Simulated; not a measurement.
System: CsCl-type TlI, space group Pm-3m, 2 atoms in the cell, relaxed with r2SCAN+rVV10; cubic a = 4.186 Å. Run without spin-orbit coupling: HSE06, built-in PAW set, 4×4×4 k mesh, 420 eV cutoff, fixed occupations. Run with it: HSE06, built-in PAW set, 4×4×4 k mesh, 420 eV cutoff, fixed occupations. Neither carries moments.

Without spin-orbit coupling the direct gap is 2.57 eV at X.

What does spin-orbit coupling change near the gap?

The vertical gap goes from 2.57 to 2.20 eV at X. The smallest gap over all k points computed narrows from 2.21 eV (valence top at X, conduction bottom at R) to 1.26 eV.

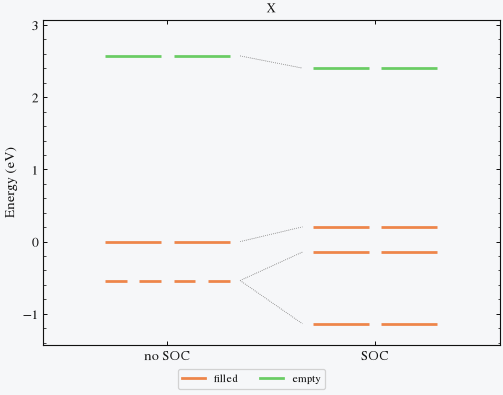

Levels at X, each bar one state with spin counted. Zero is the valence top without spin-orbit coupling, and the two sets are aligned on the mean of the six top valence states at X.

The k mesh is thin for exact exchange. The PAW data sets were made with another functional.

Of two timed runs behind this (inputs of 2 atoms), the shorter needed 20 s of wall time and the longer 2.6 min, on 2 to 4 threads of Arm Neoverse V1 (where recorded). For example: HSE06 single point, 20 s on 4 threads. Some hosts were shared with other jobs. The program was a development build.
